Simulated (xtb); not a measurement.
System: LuTe, space group Fm-3m (No. 225).

Input of the run:
```
LuTe
1.0
    0.0000000000      2.9805000000      2.9805000000
    2.9805000000      0.0000000000      2.9805000000
    2.9805000000      2.9805000000      0.0000000000
Lu Te
1 1
Direct
    0.0000000000      0.0000000000      0.0000000000
    0.5000000000      0.5000000000      0.5000000000
```

Run as:
```bash
xtb POSCAR --gfnff --grad
# again on the cell scaled to each volume, in the same folder, so with the first run's topology
```

Calculation (xtb 6.7.1): interatomic potential or force field; energies at scaled volumes of the given cell, shape and fractions fixed, counted from the fit's minimum, third-order Birch-Murnaghan fit.

method GFN-FF; potentials GFN FF.

Predict the energy against volume. The volume takes the values 24.89, 25.42, 25.95, 26.48, 27.01, 27.54, 28.07 Å³/atom.

A third-order Birch–Murnaghan fit gives V0 = 25.87 Å³/atom, B0 = 102 GPa and B′ = 3.0. The energy is 12.62 meV/atom at volume 24.89 Å³/atom and 53.03 meV/atom at 28.07 Å³/atom; the lowest computed point is at volume 25.95 Å³/atom (0.15 meV/atom), in a single well.

```tsv
volume (Å³/atom)	energy (meV/atom)
24.89	12.62
25.42	2.51
25.95	0.15
26.48	4.37
27.01	14.90
27.54	31.27
28.07	53.03
```

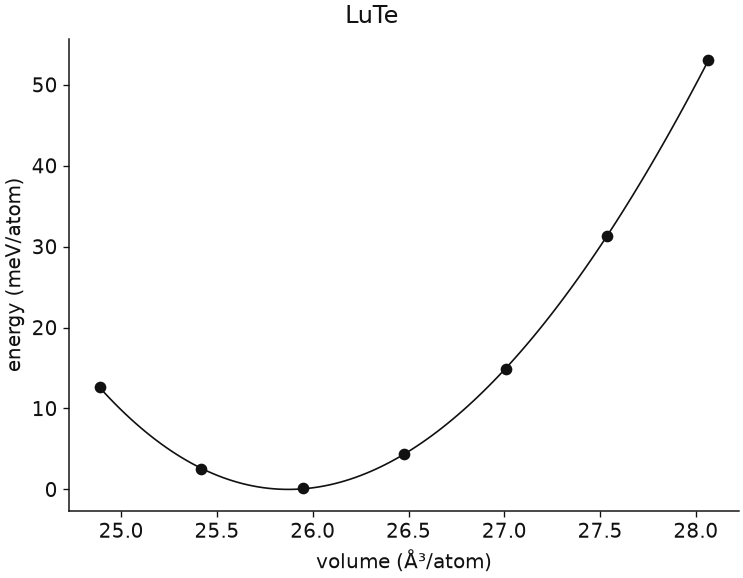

Note: periodic GFN-FF energy per atom depends on the supercell; state breaks the symmetry of the cell.

Cost: the xtb run behind this took 0.18 s (wall time) on one thread of Arm Neoverse V1. The host was shared with other jobs.
